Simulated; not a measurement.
Run report: BePd, band-structure calculation

The run: band-structure calculation of BePd (Pm-3m, 2 atoms in the cell). Method and program: DFT, LDA, PAW with the program's default frozen-core files, scalar-relativistic, no spin polarisation.

The structure derives from an entry of the Crystallography Open Database. It belongs to a series of runs on one base structure; here: functional lda, PAW files. Figures and captions count atoms from 1; the log counts them from 0 in places.

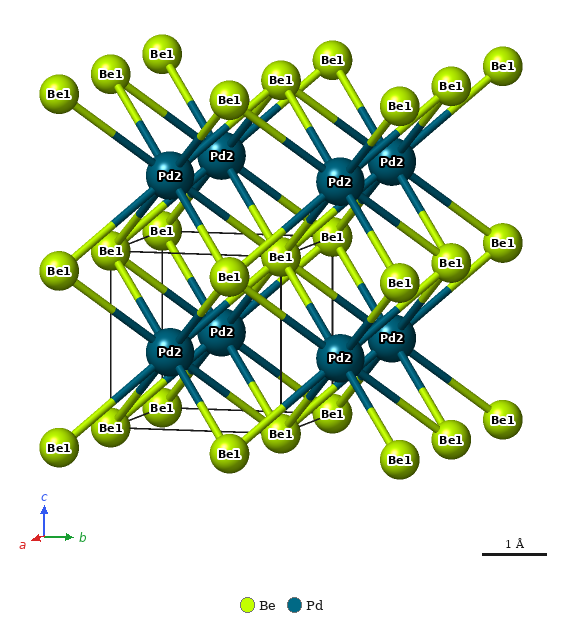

Fig. 1: The input geometry (ball-and-stick view of the cell of the calculation, repeated 2 × 2 × 2, seen slightly off an axis; atoms are numbered from 1 in the order of the input). Near neighbours in the crystal (not all of them lie inside the picture): Be has 8 Pd at 2.44 Å; Pd has 8 Be at 2.44 Å.

**The input**
```yaml
crystal:
  lattice:
    - [2.813, 0.0, 0.0]
    - [0.0, 2.813, 0.0]
    - [0.0, 0.0, 2.813]
  atoms:
    - { symbol: Be, position: [0.0, 0.0, 0.0] }
    - { symbol: Pd, position: [0.5, 0.5, 0.5] }
kpoints:
  mp_grid: { grid: [12, 12, 12] }
  band_path:
    path:
      - [0.0, 0.0, 0.0]
      - [0.0, 0.5, 0.0]
      - [0.5, 0.5, 0.0]
      - [0.0, 0.0, 0.0]
      - [0.5, 0.5, 0.5]
      - [0.0, 0.5, 0.0]
      - [0.5, 0.5, 0.5]
      - [0.5, 0.5, 0.0]
    npoints: 5
scf:
  occupations: { method: fermi_dirac, width: 0.08 }
hamiltonian:
  xc: lda
  pseudopotentials: { kind: paw }
output:
  forces: true
  stress: true
  eigenvalues: true
  efg: { contact_densities: true }
  write_density: true
  write_potential: true
  elf: true
  volumetric_format: npy
```

Hardware: 1 thread of Arm Neoverse V1, 24 GiB of memory available, shared host.

Launch command:
```bash
dft run input.yaml --threads 1 --pin off --max-ram 2048MiB --backend cpu --events-out ev --progress --plain --runs-dir out
```

**What the program printed**
```
Pd: output.efg is read without spin–orbit coupling, which moves field gradients at and beside such atoms by some per cent and up to a factor of two; PAW files take it under magnetization.noncollinear and magnetization.spin_orbit
Engine: dft, aarch64-unknown-linux-gnu
Pseudopotentials: kind: paw
Pseudopotential: Be, paw, valence charge 2, recommended cutoff 420 eV (normal), Be.paw
Pseudopotential: Pd, paw, valence charge 18, recommended cutoff 420 eV (normal), Pd.paw
Functional definition: SPW92
  exchange = slater_x
  correlation = pw_c
Crystal: 2 atoms, lattice volume = 22.259 Å³
Basis set: ecut = 420 eV, 461 PW (Γ)
Bands: 14, of which v1, the nominal top of the filled ones, is band 10 counted from 1 (9 counted from 0)
Symmetry: 48 space group operations
Space group: Pm-3m (ITA 221), of the structure as read, at distance tolerance 2.8e-5 Å
k-points: 84 of 1728
Non-local potential: Be, projectors of the file, l = 0: 2, l = 1: 2, l = 2: 1
Non-local potential: Pd, projectors of the file, l = 0: 2, l = 1: 2, l = 2: 2, l = 3: 1
PAW form: soft (Blöchl's): semilocal exchange-correlation on the pseudo side does not see the compensation charge
PAW frozen core: Be, regenerated for the run's functional, and the local potential with it (the file was generated under x = pbe(κ = 0.804, μ = 0.2195149727645171), c = pbe(β = 0.06672455060314922))
PAW frozen core: Pd, regenerated for the run's functional, and the local potential with it (the file was generated under x = pbe(κ = 0.804, μ = 0.2195149727645171), c = pbe(β = 0.06672455060314922))
PAW one-centre angular grid: Be, 110 points (default); XC on 64 Gauss nodes
PAW one-centre angular grid: Pd, 590 points (default); XC on 64 Gauss nodes
Initial density: superposition of atomic densities (neutral atoms: chi_scale 0, normalization atom), corrected by the library's trained network
Initial wavefunctions: pseudopotential atomic-orbital guess
Functional: x = slater, c = lda
SCF iter   1: F=—  HF=-6934.073058 eV  |F-HF|=—  |Δ(HF+E_count)|=         —  Δρ=9.47e-3  dr2=1.73e-2  ethr=1.77e-3  ⟨swp⟩=5.0  Hψ=6689  notcnv=0
preconditioner: auto → none  [metal: Δε(μ)=0.028 eV  Ē_g=10.745 eV  σ=0.080 eV  W_gap=0.09  n_scr=6 (ndim 8)  ℏωp=27.3 eV  f_vac=0.000  D(μ)=0.91/eV (n_scr^D=6)  sad-step TF]
SCF iter   2: F=—  HF=-6934.070155 eV  |F-HF|=—  |Δ(HF+E_count)|=   2.90e-3  Δρ=5.01e-3  dr2=4.99e-3  ethr=8.66e-5  ⟨swp⟩=1.0  Hψ=1848  notcnv=0
SCF iter   3: F=—  HF=-6934.069051 eV  |F-HF|=—  |Δ(HF+E_count)|=   1.10e-3  Δρ=2.39e-4  dr2=5.25e-6  ethr=2.50e-5  ⟨swp⟩=2.5  Hψ=1615  notcnv=0
SCF iter   4: F=—  HF=-6934.069049 eV  |F-HF|=—  |Δ(HF+E_count)|=   1.33e-6  Δρ=4.75e-5  dr2=1.84e-7  ethr=2.63e-8  ⟨swp⟩=2.2  Hψ=1900  notcnv=0
iter 5 did not close the SCF: its close was put off for the readings that it lacked (scf_convergence_deferred on its scf_iter line)
SCF iter   5: F=-6934.069049 eV  HF=-6934.069049 eV  |F-HF|=1.66e-9  |Δ(HF+E_count)|=   8.76e-8  Δρ=5.09e-6  dr2=1.39e-9  ethr=9.19e-10  ⟨swp⟩=2.2  Hψ=1946  notcnv=0
SCF iter   6: F=-6934.069049 eV  HF=-6934.069049 eV  |F-HF|=1.55e-11  |Δ(HF+E_count)|=   1.98e-9  Δρ=4.49e-7  dr2=1.04e-11  ethr=6.96e-12  ⟨swp⟩=4.4  Hψ=5642  notcnv=0
SCF 1 converged in 6 iterations: F = -6934.069049 eV  dr2 = 1.04e-11
  greatest PAW one-centre occupation: 0.998 electrons in one spin orbital (limit 2), on the Pd atom at site 1 (counted from 0), in its partial waves of l = 0
NSCF: frozen V_eff on 36 k-points
SCF converged after 6 iterations
Free energy (F): -6934.069049 eV
Harris-Foulkes:  -6934.069049 eV  (|F-HF|=1.55e-11)
Internal energy: -6934.051228 eV  (E = F + TS)
E sigma→0 (E₀):  -6934.060139 eV
Entropy (-TS):   -0.017821 eV (-8.911 meV/atom)
Fermi energy:    16.626300 eV
--- Per-component energies (eV) ---
  E_band       = -194.773831
  E_kinetic    = 534.160510
  E_local      = -2210.385811  (includes V_loc(G=0)·N_el)
  E_nonlocal   = 225.859250
  E_hartree    = 910.977960
  E_xc         = -188.289867
  E_vxc        = -233.528084  (∫ρ·V_xc dr)
  E_paw        = -3677.361750  (= ΣΔE_a)
  E_vpaw       = -332.835786  (= ΣTr[D̂ρ^β])
  E_aug_tail   = 0.000222  (compensation charges beyond the density's cutoff)
  E_ewald      = -2529.722764
  E_core_change = 0.711021  (= ΣΔE_core)
  E_smearing   = -0.017821  (= −TS)
  E_closure    = -0.000000  (closes the sum)
  Σ components = -6934.069049   (vs F -6934.069049, Δ=0.00e0)
--- Forces (eV/Å), atoms counted from 1 ---
  atom   1  Be     0.00000000    -0.00000000    -0.00000000
  atom   2  Pd     0.00000000    -0.00000000     0.00000000
  max |Σ_I F_I| component: 2.53e-29 eV/Å
--- Stress (GPa, compression-positive) ---
       -7.952779      -0.000000      -0.000000
       -0.000000      -7.952779       0.000000
        0.000000       0.000000      -7.952779
  P = ⅓ Tr σ = -7.9528 GPa (-79.528 kbar)
--- PAW observables at the nuclei: V_zz in 10²¹ V/m², potentials from the cell's mean, atoms counted from 1 ---
  atom   1  Be V_zz =    +0.000000   η = 0.0000   by run symmetry: forbidden
            electrostatic potential = -251.392723 V   contact ρ = 232.443260 e/Å³
  atom   2  Pd V_zz =    -0.000000   η = 0.0000   by run symmetry: forbidden
            electrostatic potential = -7251.138098 V   contact ρ = 862110.885259 e/Å³
--- Band table (eV; the first three rows and the last of 84) ---
  k-point 0: bands = ["-68.6188", "-34.3171", "-34.3171", "-34.3171", "6.9807", "11.0266", "11.0266", "14.3063", "14.3063", "14.3063", "21.9175", "21.9175", "21.9175", "31.0133"]
  k-point 1: bands = ["-68.6179", "-34.3293", "-34.3161", "-34.3161", "7.1142", "11.0567", "11.0964", "14.1728", "14.1728", "14.3157", "21.4228", "22.1719", "22.1719", "30.7833"]
  k-point 2: bands = ["-68.6153", "-34.3627", "-34.3132", "-34.3132", "7.4967", "11.1404", "11.2909", "13.8376", "13.8376", "14.3414", "20.2650", "22.8694", "22.8694", "30.1878"]
  k-point 83: bands = ["-68.5771", "-34.4591", "-34.4591", "-34.4591", "10.2395", "10.2395", "10.2395", "15.4187", "15.4187", "21.4156", "22.1971", "22.1971", "22.1971", "23.3548"]
```

**File rho_z.tsv**
```
# z_ang	rho[e/angstrom^3]
# format = dft-planar-average/11
# lattice	2.813000000	0.000000000	0.000000000
# lattice	0.000000000	2.813000000	0.000000000
# lattice	0.000000000	0.000000000	2.813000000
# sites	2
# site	4	0.000000000	0.000000000	0.000000000
# site	46	1.406500000	1.406500000	1.406500000
0.000000	2.164332e-1
0.140650	2.238662e-1
0.281300	2.475372e-1
0.421950	2.942597e-1
0.562600	3.829861e-1
0.703250	5.661612e-1
0.843900	8.974118e-1
0.984550	1.341825e0
1.125200	1.772720e0
1.265850	2.066416e0
1.406500	2.167313e0
1.547150	2.066416e0
1.687800	1.772720e0
1.828450	1.341825e0
1.969100	8.974118e-1
2.109750	5.661612e-1
2.250400	3.829861e-1
2.391050	2.942597e-1
2.531700	2.475372e-1
2.672350	2.238662e-1
```

**File v_z.tsv**
```
# z_ang	v_es[eV]	v_tot[eV]
# format = dft-planar-average/11
# xc	lda
# density_cutoff_ev	1680
# datasets	Be=:simpson_from_first_knot:soft:shift=-1099464	Pd=:simpson_from_first_knot:soft:shift=-2028688
# lattice	2.813000000	0.000000000	0.000000000
# lattice	0.000000000	2.813000000	0.000000000
# lattice	0.000000000	0.000000000	2.813000000
# sites	2
# site	4	0.000000000	0.000000000	0.000000000
# site	46	1.406500000	1.406500000	1.406500000
0.000000	9.552298e0	-9.861939e-1
0.140650	9.859271e0	-6.970364e-1
0.281300	1.061253e1	-3.809277e-2
0.421950	1.133687e1	4.095732e-1
0.562600	1.127583e1	-1.945020e-1
0.703250	9.984228e0	-2.246183e0
0.843900	7.796598e0	-5.261916e0
0.984550	5.348001e0	-8.463452e0
1.125200	3.006244e0	-1.138434e1
1.265850	1.213210e0	-1.353344e1
1.406500	5.304444e-1	-1.433518e1
1.547150	1.213210e0	-1.353344e1
1.687800	3.006244e0	-1.138434e1
1.828450	5.348001e0	-8.463452e0
1.969100	7.796598e0	-5.261916e0
2.109750	9.984228e0	-2.246183e0
2.250400	1.127583e1	-1.945020e-1
2.391050	1.133687e1	4.095732e-1
2.531700	1.061253e1	-3.809277e-2
2.672350	9.859271e0	-6.970364e-1
```

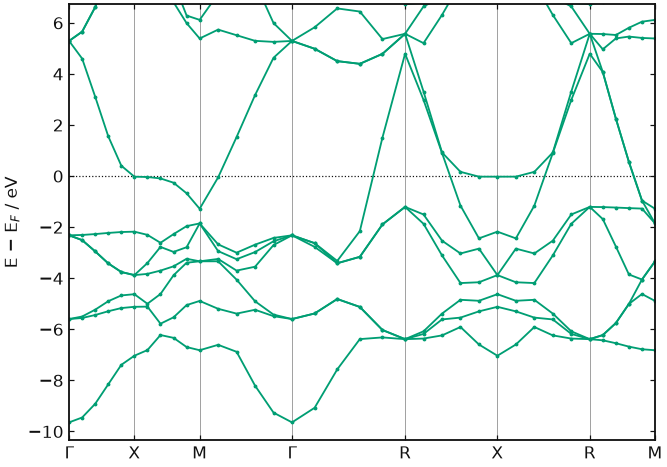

Fig. 2: Band structure along Γ–X–M–Γ–R–X–R–M, with energies from the Fermi level. Bands cross the Fermi level: a metal at this level of theory.

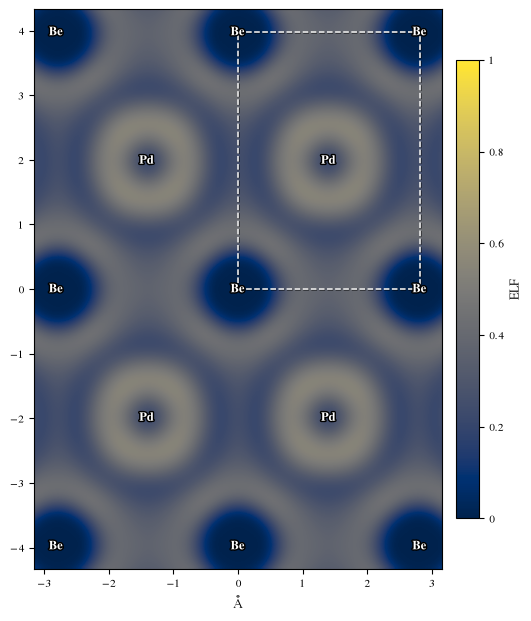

Fig. 3: ELF on the (110) plane of the conventional cell. The plane passes through Be and Pd nuclei. Be–Pd (2.44 Å): the ELF is about 0.30 at the midpoint; no shared electron pair. The strong features right at Pd lie inside the PAW spheres (semicore, d or f shells) and say nothing about bonding. In a PAW calculation such maps are meaningful between the atoms, not at the nuclei.

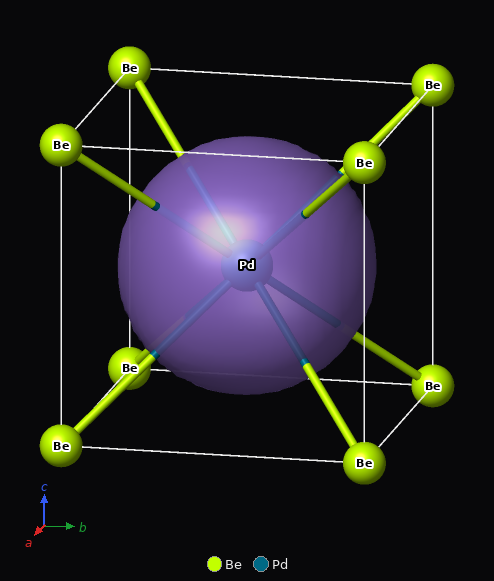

Fig. 4: Isosurface of the valence electron density at 0.4 e/Å³ (purple), seen slightly off an axis. Sticks mark near contacts. The outline is the cell set on symmetry axes. At this value the density breaks into separate islands; it holds about 80 % of the electrons treated as valence (semicore included). It is pinched off along the Be–Pd (2.44 Å) contacts. On the grid the lowest density along these lines, outside the cores, is 0.25 e/Å³ (Be–Pd, 2.44 Å).

**Summary**

```csv
quantity,value
outcome,converged
space group (tolerance 0.01 Å),Pm-3m (221)
electrons treated,20
free energy,−6934.0690 eV
Fermi energy,16.626 eV
pressure,−7.95 GPa
field gradient V_zz (10²¹ V/m²),zero at all sites
electronic character,metal
largest force (length of the vector),under 0.001 eV/Å
wall time,3.3 s
peak memory,0.33 GiB
```

**Notes**

Warnings of the run: the field gradients leave out spin–orbit coupling. The cell is under a tension of 8.0 GPa at this level, so it is not at its volume of zero pressure.
